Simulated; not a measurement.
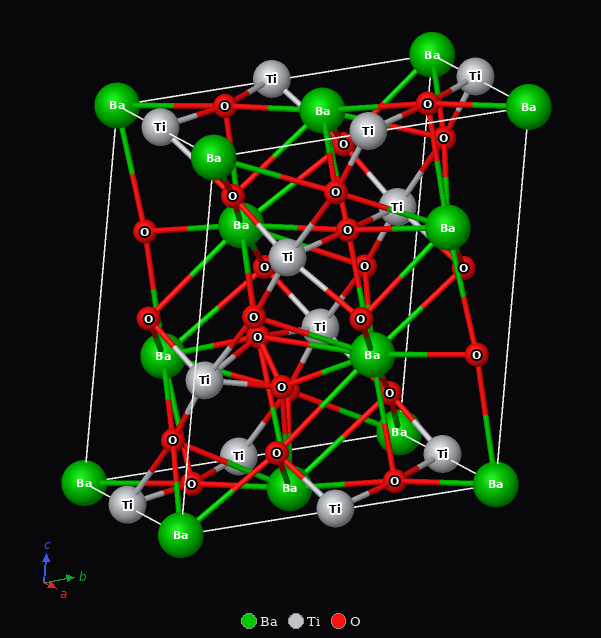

The image is a ball-and-stick drawing of a crystal, viewed slightly off an axis. Thin lines show the simulation cell, with boundary atoms drawn in all their periodic places.

In words:

The structure is one of Ba₆Ti₆O₁₉. No point symmetry survives, so the space group is P1. It has 31 atoms to the cell (6 Ba, 6 Ti, 19 O).

Origin of the cell: a structure listed in the Materials Project, repeated into a supercell with a point defect put in. The atoms were relaxed in a fixed cell with the program, DFT PBE, scalar-relativistic, plane waves, PAW.

Cost: the PBE relaxation behind this (31 atoms in its input) took 84 s of wall time on 8 threads of Arm Neoverse V2, with a peak memory of 1.5 GiB. The host was shared, so the time is rough. The program was a development build.
